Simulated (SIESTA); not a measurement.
**A series of single points on MoSe₂**

System: MoSe₂ (3 atoms in the cell).
Method: Kohn-Sham DFT of a periodic cell, PBEsol, PseudoDojo 0.4 standard, converted to PSML, no spin polarisation (SIESTA 5.4.2).

The 7 runs differ only in the geometry, by an even scaling of the cell at fixed fractional positions. The structure derives from a Materials Project entry.

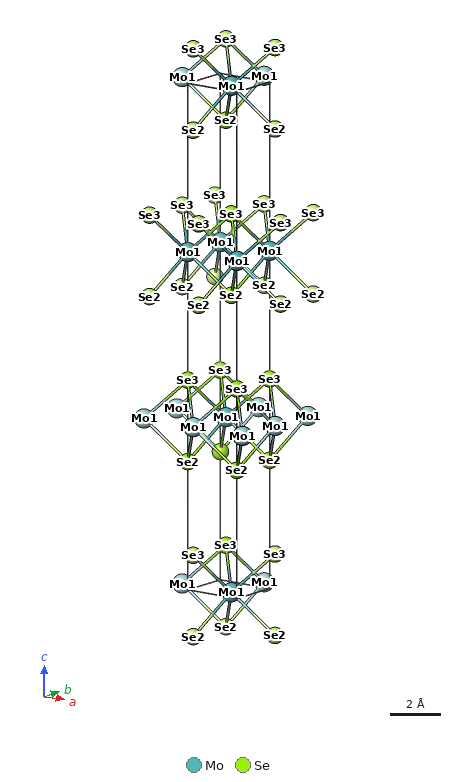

Figure 1. The structure of run 4 (ball-and-stick view of the cell 3 times as large as that of the calculation, set on its symmetry axes, seen slightly off an axis; neighbours outside the cell are drawn fainter; atoms are numbered from 1 in the order of the input). An atom can appear more than once, as a periodic image.

### Input of run 4
```
SystemName                      MoSe2
SystemLabel                     MoSe2
NumberOfSpecies                 2
NumberOfAtoms                   3
%block ChemicalSpeciesLabel
  1  42 Mo
  2  34 Se
%endblock ChemicalSpeciesLabel

LatticeConstant                 1.0 Ang
%block LatticeVectors
     1.6600684646     0.9584409749     6.8597863850
    -1.6600684646     0.9584409749     6.8597863850
     0.0000000000    -1.9168819498     6.8597863850
%endblock LatticeVectors
AtomicCoordinatesFormat         Fractional
%block AtomicCoordinatesAndAtomicSpecies
     0.6667599600     0.6667599600     0.6667599600  1  Mo
     0.2530624500     0.2530624500     0.2530624500  2  Se
     0.4138445900     0.4138445900     0.4138445900  2  Se
%endblock AtomicCoordinatesAndAtomicSpecies

%block kgrid.MonkhorstPack
    9   0   0  0.0
    0   9   0  0.0
    0   0   9  0.0
%endblock kgrid.MonkhorstPack
XC.Functional                   GGA
XC.Authors                      PBEsol
PAO.BasisSize                   DZP
PAO.EnergyShift                 0.003 Ry
Mesh.Cutoff                     800 Ry
OccupationFunction              FD
ElectronicTemperature           0.05 eV
MaxSCFIterations                120
SCF.MustConverge                false
SCF.Mixer.Method                Pulay
SCF.Mixer.Weight                0.25
SCF.Mixer.History               8
SCF.DM.Tolerance                5.0e-05
SCF.H.Tolerance                 1.0e-03 eV
WriteForces                     true
Charge.Mulliken                 end
%block PAO.Basis
  Mo 5
  n=4 0 2
    3.234 0.000
  n=5 0 2
    8.897 0.000
  n=4 1 2
    3.729 0.000
  n=5 1 1
    8.897
  n=4 2 2
    6.735 0.000
  Se 4
  n=4 0 2
    5.129 0.000
  n=4 1 2
    6.708 0.000
  n=3 2 2
    2.662 0.000
  n=4 2 1
    6.708
%endblock PAO.Basis
```

Command:
```bash
siesta < MoSe2.fdf > MoSe2.out 2>&1
```

Lattice vectors (Å) and fractional positions of run 4:
```
   1.660068    0.958441    6.859786
  -1.660068    0.958441    6.859786
   0.000000   -1.916882    6.859786
Mo  0.666760  0.666760  0.666760
Se  0.253062  0.253062  0.253062
Se  0.413845  0.413845  0.413845
```

Run 3 differs from it as follows:
```diff
-     1.6600684646     0.9584409749     6.8597863850
-    -1.6600684646     0.9584409749     6.8597863850
-     0.0000000000    -1.9168819498     6.8597863850
+     1.6489267298     0.9520082913     6.8137461630
+    -1.6489267298     0.9520082913     6.8137461630
+     0.0000000000    -1.9040165826     6.8137461630
```

### Results, with one run withheld

| run | volume per atom (Å³) | free energy per atom, from the lowest run given (meV) | pressure (GPa) | gap on the mesh (eV) |
| --- | --- | --- | --- | --- |
| 1 | 20.519 | 46.49 | 10.33 | 1.17 |
| 2 | 20.956 | 22.97 | 7.00 | 1.16 |
| 3 | 21.392 | ? | ? | ? |
| 4 | 21.829 | 0.59 | 1.44 | 1.12 |
| 5 | 22.265 | 0.00 | −0.95 | 1.10 |
| 6 | 22.702 | 5.56 | −3.07 | 1.09 |
| 7 | 23.139 | 16.55 | −4.95 | 1.07 |

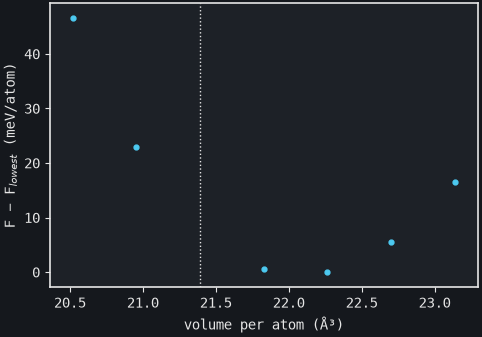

Figure 2. Free energy per atom of the runs given; the dotted line marks run 3.

Fit the runs given and predict run 3.

A cubic polynomial in V^(−2/3) (the Birch–Murnaghan form), fitted to the 6 runs given, misses them by at most 0.02 meV per atom. With x = V^(−2/3) − 0.12787 Å⁻², it reads F = 0.25765 + 1892.1 x + 1.1447e+06 x² + 2.5452e+06 x³ (meV per atom). At run 3 it gives 7.99 meV per atom, and the run itself gives 8.01. The slope of the fit gives a pressure −dF/dV of 4.06 GPa there, and the run prints 4.06 GPa. The fit has its minimum at 22.084 Å³ per atom, where V d²F/dV² gives 118 GPa. Cell shape and fractional positions are held, so this is the stiffness under even scaling; the relaxed bulk modulus wasn't computed and can be far lower in a crystal of layers, chains or molecules like this one. The gap on the mesh goes, without turning, from 1.17 eV in run 1 to 1.07 eV in run 7; run 3 has 1.14 eV. These are gaps of this functional on this mesh, which can miss the band edges; they aren't the measured gap.

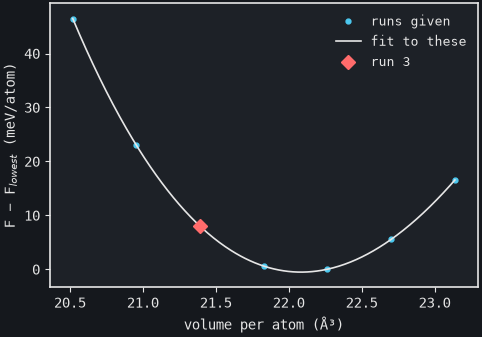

Figure 3. The fit and the withheld run.

### Some lines of the output (run 3)
```
[...]
outcell: Cell volume (Ang**3)        :     64.1770
stepf: Fermi-Dirac step function
siesta: Etot    =     -8496.903064
siesta: FreeEng =     -8496.903064
        iscf     Eharris(eV)        E_KS(eV)     FreeEng(eV)     dDmax    Ef(eV) dHmax(eV)
siesta: E_KS(eV) =            -8503.7986
siesta: E_KS - E_eggbox =     -8503.7986
siesta: Etot    =     -8503.798640
siesta: FreeEng =     -8503.798640
siesta:         Fermi =      -4.458133
siesta: Cell volume =         64.176982 Ang**3
    Orbital volume contribution        =           3.027760 eV
```

Notes: Points of doubt noted for this run: mulliken charges of long orbitals. With a small basis of atomic orbitals these values can differ much from converged plane-wave results.

Run times: 7 timed runs behind this (PBEsol single point; inputs of 3 atoms) took 5.7 to 7.8 min of wall time each (median 6.4 min), on one thread of Arm Neoverse V1. Launch command of the longest: `siesta MoSe2.fdf > MoSe2.out 2>&1`. The hosts were shared with other jobs, which can slow a run.
